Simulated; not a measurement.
# ZnCdSe2: which structure is lowest, part 3 of 4

Aim: relax 3 candidate structures of ZnCdSe2 by the same steps and rank them by energy.

DFT PBE, scalar-relativistic, plane waves, PAW. The steps go on from the part before.

## Step 7: A further run, with the input changed

Input file input.yaml:

```yaml
crystal:
  lattice:
    - [2.1047291095, 1.2151659179, 6.9257216319]
    - [-2.1047291095, 1.2151659179, 6.9257216319]
    - [0.0, -2.4303318358, 6.9257216319]
  atoms:
    - { symbol: Zn, position: [0.4996291151, 0.4996291151, 0.4996291151], spin: 0.5 }
    - { symbol: Cd, position: [0.0015772936, 0.0015772936, 0.0015772936], spin: 1.0 }
    - { symbol: Se, position: [0.1301273469, 0.1301273469, 0.1301273469], spin: 0.5 }
    - { symbol: Se, position: [0.6186662443, 0.6186662443, 0.6186662443], spin: 4.0 }
  symmetry: { detect: false }
basis:
  ecutwfc: 420
kpoints:
  mp_grid: { grid: [6, 6, 6] }
hamiltonian:
  xc: pbe
scf:
  occupations: { method: gaussian, width: 0.02 }
output:
  forces: true
  eigenvalues: true
  stress: true
magnetization:
  spin_polarized: true
```

Launch:

```bash
dft run input.yaml --threads 1 --pin off --max-ram 2560MiB --backend cpu --events-out ev --progress --plain --runs-dir out
```

Log:

```text
Warning: RAYON_NUM_THREADS=1 ignored (pool sized by the plan → 1); use --threads N
basis.fft_grid_basis auto: the FFT boxes are laid along the combinations [[1, 0, -1], [0, 1, -1], [0, 0, 1]] of the cell's own vectors, 4.209, 4.209 and 7.340 Å long. The dense box has 30×30×50 points. Along the cell's own vectors, as sized, it would have 50×50×50, 2.78 times as many. Of the 6 symmetry operations that the crystal satisfies within crystal.symmetry.tolerance (time reversal apart; of a slab, those that keep its plane) the dense box along the cell's own vectors carries 6, and the one as laid loses 4 of those. basis.fft_grid_basis: typed keeps the cell's own vectors: state it where this run's energies or levels are differenced outside the engine with another run's, or held beside a run that keeps those vectors.
Engine: dft, aarch64-unknown-linux-gnu
Pseudopotentials: kind: paw
Pseudopotential: Zn, paw, valence charge 12, recommended cutoff 420 eV (normal), Zn.paw
Pseudopotential: Cd, paw, valence charge 20, recommended cutoff 420 eV (normal), Cd.paw
Pseudopotential: Se, paw, valence charge 16, recommended cutoff 420 eV (normal), Se.paw
Functional definition: PBE
  parameter kappa = 0.804
  parameter beta = 0.06672455060314922
  exchange = pbe_x(kappa = kappa, mu = beta*pi^2/3)
  correlation = pbe_c(beta = beta)
Crystal: 4 atoms, lattice volume = 106.279 Å³
Basis set: ecut = 420 eV, 2081 PW (Γ), FFT grids on a1−a3, a2−a3, a3, exchange–correlation on 60×60×100 points (8 copies of the dense FFT grid, shifted against one another)
Bands: 42, of which v1, the nominal top of the filled ones, is band 32 counted from 1 (31 counted from 0)
Symmetry: 1 space group operations
k-points: 112 of 216 (time reversal used)
Non-local potential: Zn, projectors of the file, l = 0: 2, l = 1: 2, l = 2: 3, l = 3: 1
Non-local potential: Cd, projectors of the file, l = 0: 3, l = 1: 2, l = 2: 2, l = 3: 1
Non-local potential: Se, projectors of the file, l = 0: 2, l = 1: 2, l = 2: 3, l = 3: 1
PAW form: soft (Blöchl's): semilocal exchange-correlation on the pseudo side does not see the compensation charge
PAW one-centre angular grid: Zn, 590 points (default); XC on 64 Gauss nodes
PAW one-centre angular grid: Cd, 590 points (default); XC on 64 Gauss nodes
PAW one-centre angular grid: Se, 590 points (default); XC on 64 Gauss nodes
Initial density: superposition of atomic densities (chi_scale 0.1, normalization cell, long waves kept (reshape's long-wave potential 0.10 eV rms))
Starting moments: Σ|m| = 6 μB on 4 of 4 sites
Initial wavefunctions: pseudopotential atomic-orbital guess
Functional: x = pbe(κ = 0.804, μ = 0.2195149727645171), c = pbe(β = 0.06672455060314922)
SCF iter   1: F=—  HF=-22512.249213 eV  |F-HF|=—  |Δ(HF+E_count)|=         —  Δρ=1.62e-1 (↑1.62e-1 ↓1.58e-1)  dr2=3.15e0  dr2_m=2.43e1  M=0.009 μB ∫|m|=0.394 μB  β_m=0.30  ethr=3.10e-3  ⟨swp⟩=8.3  Hψ=38728  notcnv=0
preconditioner: auto → Kerker (q_TF=auto, 2.507 Å⁻¹)  [metal: Δε(μ)=0.001 eV  Ē_g=13.421 eV  σ=0.020 eV  W_gap=0.04  n_scr=28 (ndim 8)  ℏωp=21.6 eV  f_vac=0.132  D(μ)=0.26/eV (n_scr^D=0)]
spin=Collinear: Kerker preconditioning applied to the charge; magnetization (m = ρ↑ − ρ↓) channel mixes plain (no charge-response kernel on spin).
SCF iter   2: F=—  HF=-22513.170453 eV  |F-HF|=—  |Δ(HF+E_count)|=   9.21e-1  Δρ=1.15e-1 (↑1.15e-1 ↓1.09e-1)  dr2=1.41e0  dr2_m=1.19e1  M=0.003 μB ∫|m|=0.300 μB  β_m=0.30  ethr=3.10e-3  ⟨swp⟩=3.0  Hψ=15512  notcnv=0  defer=826
preconditioner: auto → Resta (q_TF=auto, 2.507 Å⁻¹)  ε∞=3.7  [insulator: Δε(μ)=0.021 eV  Ē_g=13.069 eV  σ=0.020 eV  W_gap=0.53  n_scr=28 (ndim 8)  ℏωp=21.6 eV  f_vac=0.135  D(μ)=0.27/eV (n_scr^D=0)  ε∞_Penn≈3.7]
spin=Collinear: Resta preconditioning applied to the charge; magnetization (m = ρ↑ − ρ↓) channel mixes plain (no charge-response kernel on spin).
SCF iter   3: F=—  HF=-22513.510626 eV  |F-HF|=—  |Δ(HF+E_count)|=   3.40e-1  Δρ=8.04e-2 (↑8.04e-2 ↓7.52e-2)  dr2=1.39e-1  dr2_m=5.87e0  M=0.000 μB ∫|m|=0.230 μB  β_m=0.30  ethr=2.20e-3  ⟨swp⟩=2.6  Hψ=13794  notcnv=0  defer=827
SCF iter   4: F=—  HF=-22513.845659 eV  |F-HF|=—  |Δ(HF+E_count)|=   3.35e-1  Δρ=5.53e-2 (↑5.53e-2 ↓5.36e-2)  dr2=2.24e-2  dr2_m=2.88e0  M=0.000 μB ∫|m|=0.176 μB  β_m=0.30  ethr=2.17e-4  ⟨swp⟩=3.0  Hψ=19492  notcnv=0  defer=826
SCF iter   5: F=—  HF=-22514.035303 eV  |F-HF|=—  |Δ(HF+E_count)|=   1.90e-1  Δρ=3.82e-2 (↑3.82e-2 ↓3.81e-2)  dr2=5.83e-3  dr2_m=1.42e0  M=0.000 μB ∫|m|=0.135 μB  β_m=0.30  ethr=3.50e-5  ⟨swp⟩=2.9  Hψ=17489  notcnv=0  defer=826
SCF iter   6: F=—  HF=-22514.131318 eV  |F-HF|=—  |Δ(HF+E_count)|=   9.60e-2  Δρ=2.68e-2 (↑2.68e-2 ↓2.68e-2)  dr2=2.47e-3  dr2_m=7.00e-1  M=0.000 μB ∫|m|=0.104 μB  β_m=0.30  ethr=9.11e-6  ⟨swp⟩=2.0  Hψ=13808  notcnv=0  defer=826
SCF iter   7: F=—  HF=-22514.180351 eV  |F-HF|=—  |Δ(HF+E_count)|=   4.90e-2  Δρ=1.89e-2 (↑1.87e-2 ↓1.89e-2)  dr2=2.08e-4  dr2_m=3.46e-1  M=0.000 μB ∫|m|=0.080 μB  β_m=0.30  ethr=3.87e-6  ⟨swp⟩=2.0  Hψ=15194  notcnv=0  defer=826
Mixer restart at iter 7: flushing history
spin-set hold released at iteration 7 (site moments contracting): the magnetisation degrees of freedom join the quasi-Newton model from the next iteration; the mixer history was flushed
SCF iter   8: F=—  HF=-22514.204942 eV  |F-HF|=—  |Δ(HF+E_count)|=   2.46e-2  Δρ=1.33e-2 (↑1.32e-2 ↓1.33e-2)  dr2=1.22e-4  dr2_m=1.71e-1  M=0.000 μB ∫|m|=0.062 μB  β_m=0.65  ethr=3.25e-7  ⟨swp⟩=2.0  Hψ=16014  notcnv=0  defer=826
Error: SIGTERM received: cancelled by the caller after 8 completed SCF iterations
```

It took 68 s on 1 thread of Arm Neoverse V2, shared host.

## Step 8: Why it ended so

The run was stopped at its time limit, after 8 SCF iterations. What it printed up to there is unfinished.

The size of the job: 4 atoms, 42 bands, 8 SCF cycles over all loops.

Remedy: restart with a longer limit.

## Step 9: Candidate C: structure listed in a database for this formula (P3m1, No. 156)

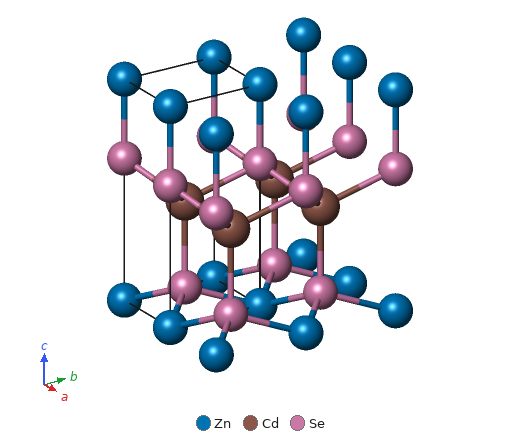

The start of candidate C, seen slightly off an axis (zinc blue, cadmium brown, selenium pink); 2×2×1 cells, with atoms on the faces drawn twice.

```
CELL_PARAMETERS angstrom
4.22497 0.00000 0.00000
-2.11248 3.65893 0.00000
0.00000 0.00000 6.92533
ATOMIC_POSITIONS crystal
Zn 0.00000 0.00000 0.00013
Cd 0.66667 0.33333 0.49714
Se 0.66667 0.33333 0.10854
Se 0.00000 0.00000 0.64220
```

## Step 10: A first look at the start (candidate C)

Input file input.yaml:

```yaml
crystal:
  lattice:
    - [4.2249685155, 0.0, 0.0]
    - [-2.1124842577, 3.6589300646, 0.0]
    - [0.0, 0.0, 6.925334]
  atoms:
    - { symbol: Zn, position: [0.0, 0.0, 0.000126] }
    - { symbol: Cd, position: [0.66666667, 0.33333333, 0.497138] }
    - { symbol: Se, position: [0.66666667, 0.33333333, 0.10854] }
    - { symbol: Se, position: [0.0, 0.0, 0.642196] }
basis:
  ecutwfc: 420
kpoints:
  mp_grid: { grid: [6, 6, 4] }
hamiltonian:
  xc: pbe
scf:
  occupations: { method: gaussian, width: 0.1 }
  lower_state_search: "off"
output:
  forces: true
  stress: true
  eigenvalues: true
```

Launch:

```bash
dft run input.yaml --threads 1 --pin off --max-ram 2560MiB --backend cpu --events-out ev --progress --plain --runs-dir out
```

Log (excerpt; [...] marks lines left out):

```text
[...]
SCF converged after 8 iterations
Free energy (F): -22514.215905 eV
[...]
E sigma→0 (E₀):  -22514.215905 eV
Entropy (-TS):   -0.000000 eV (-0.000 meV/atom)
Fermi energy:    6.871580 eV
[...]
--- Forces (eV/Å), atoms counted from 1 ---
  atom   1  Zn     0.00000000    -0.00000000     0.03663807
  atom   2  Cd    -0.00000000     0.00000000    -0.09162117
  atom   3  Se     0.00000000    -0.00000000     0.04597421
  atom   4  Se     0.00000000    -0.00000000     0.00900112
[...]
--- Stress (GPa, compression-positive) ---
       -0.348307       0.000000       0.000000
        0.000000      -0.348307      -0.000000
        0.000000      -0.000000      -0.114565
  P = ⅓ Tr σ = -0.2704 GPa (-2.704 kbar)
--- Band table (eV; the first three rows and the last of 24) ---
[...]
```

It took 8.2 s on 1 thread of Arm Neoverse V2, shared host; peak memory 0.37 GiB.

From the probe: pressure -0.3 GPa, largest force 0.09 eV/Å, gap on this mesh 0.66 eV.

[end of part 3 of 4]
